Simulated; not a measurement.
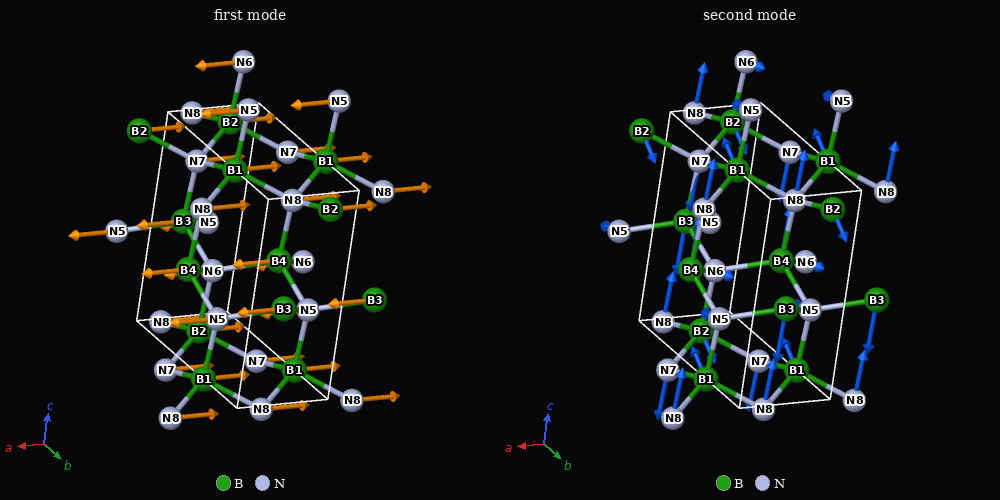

The system is BN (P6_3mc, No. 186; 8 atoms in the cell); the picture shows the reference structure; its two panels give the patterns of the first and the second mode as arrows. The energy is mapped over two normal modes frozen in (zone-centre modes of the 8-atom cell of this scan, which folds in the wave vector (0, 1/2, 1/2) of the primitive cell). Coordinates scanned: (1) amplitude of mode 4 (472 cm⁻¹), largest displacement; (2) amplitude of mode 9 (616 cm⁻¹), largest displacement. Nothing is relaxed (the cell and all other modes fixed). Grid: 7 × 7 points; 16 points were computed and 33 follow by symmetry. Points are written as (first, second). All energies are given in meV per cell relative to the lowest grid point. Method: DFT PBE, scalar-relativistic, plane waves, PAW. Settings: cutoff 520 eV, k-mesh 10×10×10, gaussian smearing 0.05 eV, no spin polarisation.

Its coordinates:

```xyz
8
Lattice="-2.5542 0.0000 0.0000 0.0000 4.4239 0.0000 1.2771 -2.2120 -4.2241" Properties=species:S:1:pos:R:3 pbc="T T T"
B     0.0000    2.9493   -0.0007
B    -1.2771    0.7373   -0.0007
B    -1.2771   -0.7373   -2.1128
B     0.0000    1.4746   -2.1128
N     0.0000    2.9493   -1.5833
N    -1.2771    0.7373   -1.5833
N    -1.2771   -0.7373   -3.6954
N     0.0000    1.4746   -3.6954
```

The input of one point:

```yaml
crystal:
  lattice:
    - [-2.554154712, 0.0, 0.0]
    - [-1.0e-10, 4.4239257316, 0.0]
    - [1.277077356, -2.2119628658, -4.2241068489]
  atoms:
    - { symbol: B, position: [8.64732e-05, 0.6667531398, 0.0001729463] }
    - { symbol: B, position: [0.5000864732, 0.1667531398, 0.0001729463] }
    - { symbol: B, position: [0.7500864732, 0.0834198065, 0.5001729463] }
    - { symbol: B, position: [0.2500864732, 0.5834198065, 0.5001729463] }
    - { symbol: "N", position: [0.1874135268, 0.8540801935, 0.3748270537] }
    - { symbol: "N", position: [0.6874135268, 0.3540801935, 0.3748270537] }
    - { symbol: "N", position: [0.9374135268, 0.2707468602, 0.8748270537] }
    - { symbol: "N", position: [0.4374135268, 0.7707468602, 0.8748270537] }
basis:
  ecutwfc: 520.0
kpoints:
  mp_grid: { grid: [10, 10, 10] }
hamiltonian:
  xc: pbe
  pseudopotentials: { kind: paw, paw: { folder: soft_1 } }
scf:
  occupations: { method: gaussian, width: 0.05 }
output:
  forces: true
  stress: true
  eigenvalues: true
```

Range: amplitude of mode 4 (472 cm⁻¹), largest displacement from −0.06 to 0.06 Å; amplitude of mode 9 (616 cm⁻¹), largest displacement from −0.085 to 0.085 Å.

What landscape does the calculation give?

Answer. The lowest grid point is at (0.00 Å, 0.000 Å). No other kind of well shows on this grid. The highest grid point, (−0.06 Å, −0.085 Å), lies 439 meV above the lowest. The gap on the k-mesh is 5.3 eV at the lowest point and runs from 5.2 to 5.3 eV over the map.

| second ↓, first → | −0.06 | −0.04 | −0.02 | 0.00 | 0.02 | 0.04 | 0.06 |
| --- | --- | --- | --- | --- | --- | --- | --- |
| 0.085 | 439 | 363 | 317 | 302 | 317 | 363 | 439 |
| 0.057 | 272 | 196 | 150 | 134 | 150 | 196 | 272 |
| 0.028 | 172 | 95 | 49 | 33 | 49 | 95 | 172 |
| 0.000 | 138 | 61 | 15 | 0 | 15 | 61 | 138 |
| −0.028 | 172 | 95 | 49 | 33 | 49 | 95 | 172 |
| −0.057 | 272 | 196 | 150 | 134 | 150 | 196 | 272 |
| −0.085 | 439 | 363 | 317 | 302 | 317 | 363 | 439 |

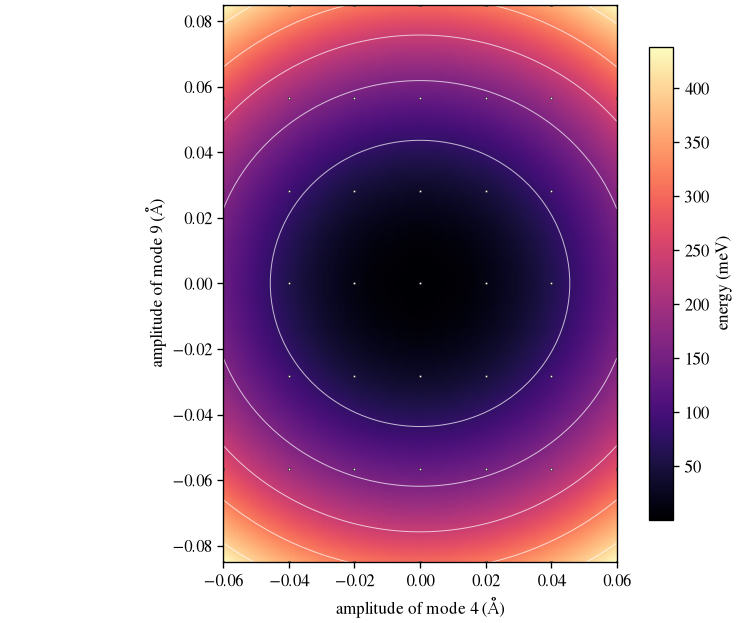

Drawn: a smooth colour map with a few white contour lines, dots at the grid points. Between grid points the surface is interpolated.

Each point was launched as `dft run input.yaml --threads 2 --pin off --max-ram 4096MiB --backend cpu --events-out ev --progress --plain --runs-dir out`. The whole map (16 points run) took 15 min on 2 threads of Arm Neoverse N1 (shared host).
